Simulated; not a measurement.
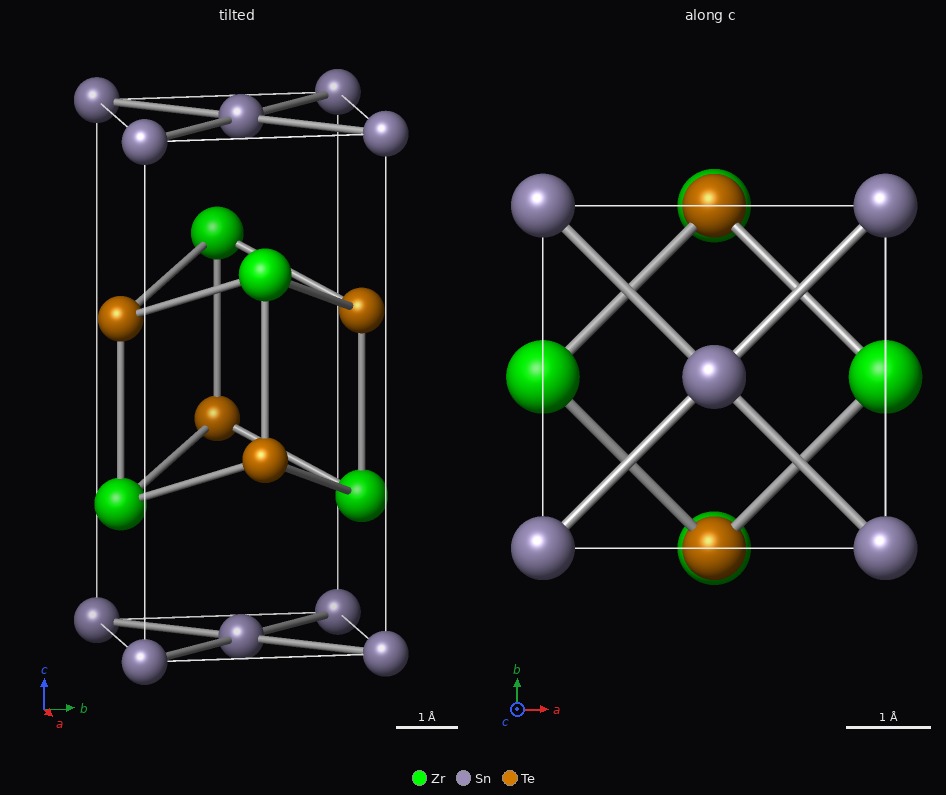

Drawn in the ball-and-stick manner and seen slightly off an axis and along the c axis. The conventional unit cell is outlined; an atom on or near a face, edge or corner is repeated at each equivalent position. Cell: a = 4.09 Å, b = 4.09 Å, c = 8.79 Å, α = 90.00°, β = 90.00°, γ = 90.00°.

The structure comes from a structure listed in the Materials Project. Earlier steps of the study may have refined or changed the cell and positions. It was run through an electronic-structure code as a DFT input.

### Caption:

The material is ZrSnTe. It belongs to space group P4/nmm (No. 129) and has a primitive tetragonal lattice. Prototype: PbFCl type. One cell contains 2 Zr, 2 Sn, 2 Te, 6 atoms in all.

Level of theory and settings: DFT r2SCAN, scalar-relativistic, plane waves, PAW, a 500 eV plane-wave basis, the zone sampled with 10×10×4 points, Gaussian smearing of 0.1 eV, no spin polarisation.

### How large a gap does the method give, if there is one?

No gap: in this calculation bands cross the Fermi level.

### Give the Bader charge of each element.

Zr +1.52 e; Sn -0.53 e; Te -0.99 e.

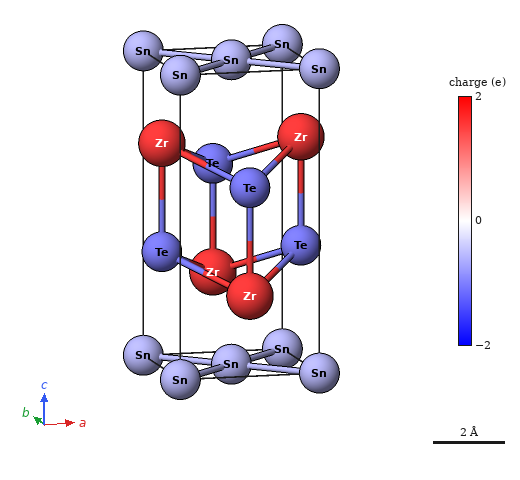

The atoms coloured by those charges. The run's cell of 6 atoms is drawn.

### Is the structure relaxed at this level of theory?

Yes. All forces vanish to within 0.01 eV/Å. The pressure is 0.0 GPa, close to zero.

A run of the r2SCAN single point behind this (6 atoms in its input) took 2.3 min (wall time) on 2 threads of Arm Neoverse V1, with a peak memory of 1.3 GiB. The command was `dft run input.yaml --threads 2 --pin off --max-ram 5120MiB --backend cpu --events-out ev --progress --plain --runs-dir out`. The host was shared with other jobs. The program was a development build.
